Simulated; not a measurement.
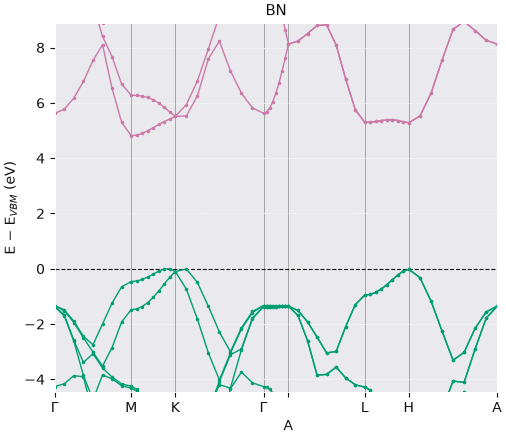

Band structure of layered hexagonal BN, space group P6_3/mmc, 4 atoms in the cell (a = 2.498 Å, c = 6.636 Å (hexagonal axes)). r2SCAN, all-electron LAPW, no spin polarisation, no spin-orbit coupling, 12×12×4 k mesh, Fermi-Dirac smearing of 0.05 eV. Energies are counted from the top of the valence band. The path runs straight from each named point to the next.

The bands leave a gap. The gap along this path is 4.81 eV and indirect, from the valence-band top between M and K to the conduction-band bottom at M; the smallest direct gap is 5.28 eV, at M. At H the top valence band lies only 0.02 eV lower. The direct gaps are 5.28 eV at M, 6.25 eV at L and 5.61 eV at K.

LDA, GGA and most meta-GGA functionals understate gaps.

Time and hardware: the r2SCAN band structure behind this (4 atoms in its input) needed 23 s of wall time on 2 threads of Intel Xeon at 2.5 GHz (Skylake/Cascade Lake), with a peak memory of 0.44 GiB. The host was shared with other jobs. The program was a development build.
